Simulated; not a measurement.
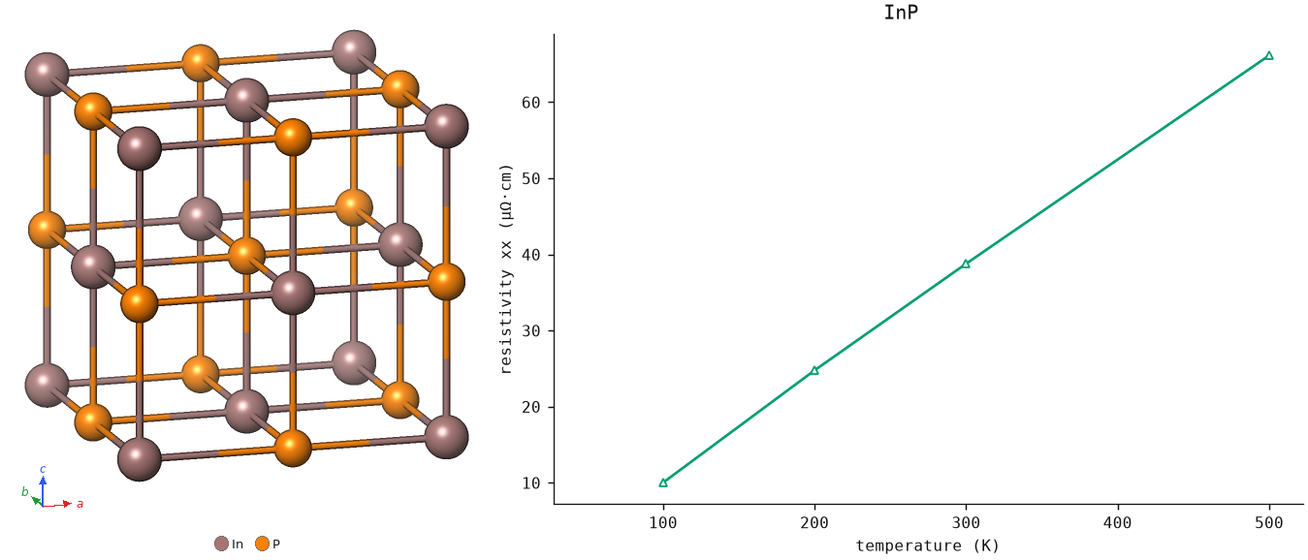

The picture above shows the resistivity xx against temperature for InP, space group Fm-3m (No. 225). The conventional cell is drawn beside the plot.

Cell as given: a = 3.917 Å, b = 3.917 Å, c = 3.917 Å, α = 60.00°, β = 60.00°, γ = 60.00°; 2 atoms.

Method: plane-wave density functional theory, PAW datasets, Methfessel-Paxton smearing 0.2 eV: resistivity and Hall coefficient from the Boltzmann equation with scattering by harmonic phonons alone, displaced supercell. Level: PBE, no spin polarisation.

- PAW set: soft_2
- wave cutoff: 420 eV
- k mesh: 10×10×10
- supercell: (2, 2, 2)
- fine mesh: 20×20×20

The resistivity zz equals the resistivity xx.

The point at temperature 50 K is left out of the plot. What does the calculation give there?

```tsv
temperature (K)	resistivity xx (μΩ·cm)
50	2.6
```

Limits of the calculation: no spin-orbit coupling, which matters for these elements; not converged in the fine mesh; small supercell, couplings not converged in it.

Run time: the PBE phonon run behind this took 19 s on 8 threads of AMD EPYC 9R45 (Zen 5), with a peak memory of 1.9 GiB. Launch command: `dft run input.yaml --threads 8 --pin off --max-ram 15360MiB --backend cpu --events-out ev --progress --plain --runs-dir out`. The host was shared, so the time is rough. The program was a development build.
